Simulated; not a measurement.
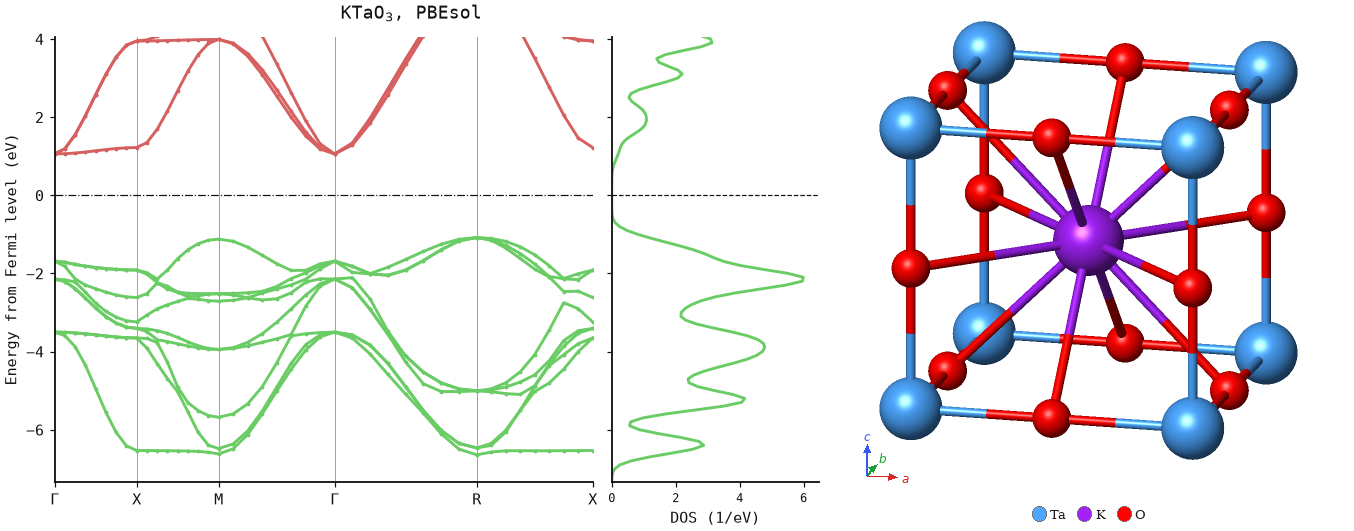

Band structure and density of states, beside the structure. Energies are counted from the Fermi level. The DOS curve is built from the levels of the k mesh with Gaussians 0.55 eV wide, which also blur the band edges; ripples of that width can come from the mesh.

System: cubic perovskite-type KTaO₃, space group Pm-3m (No. 221), 5 atoms in the cell.

Space group Pm-3m (No. 221). a = 3.988 Å, b = 3.988 Å, c = 3.988 Å, α = 90.00°, β = 90.00°, γ = 90.00°
```csv
atom,site,symmetry,x,y,z
Ta,1a,m-3m,0.0000,0.0000,0.0000
K,1b,m-3m,0.5000,0.5000,0.5000
O,3d,4/mm.m,0.0000,0.0000,0.5000
```

Computed with an electronic-structure code: PBEsol, all-electron LAPW, no spin polarisation, no spin-orbit coupling, 7×7×7 k mesh, Fermi-Dirac smearing of 0.05 eV.

### Read off the fundamental gap and say whether it is direct.

The material is gapped. The gap along this path is 2.14 eV and indirect, from the valence-band top at R to the conduction-band bottom at Γ; the smallest direct gap is 2.74 eV, at Γ. At M the top valence band lies only 0.04 eV lower.

### Where is the tallest peak of the filled states in the window?

Within the window shown, the tallest peak of the filled states lies 1.0 eV under the valence-band top, at about 6 states per eV and cell.

### How many bands meet at the valence-band top?

Three bands meet at the valence-band top at R: it is triply degenerate (spin aside).

Spin-orbit coupling is left out, which matters for Ta. LDA, GGA and most meta-GGA functionals understate gaps.

Time and hardware: the PBEsol band structure behind this (5 atoms in its input) needed 28 s on 4 threads of Intel Xeon at 2.5 GHz (Skylake/Cascade Lake). The command was `dft run input.yaml --threads 4 --pin off --max-ram 12288MiB --backend cpu --events-out ev --progress --plain --runs-dir out`. The host was shared, so the time is rough. The program was a development build.
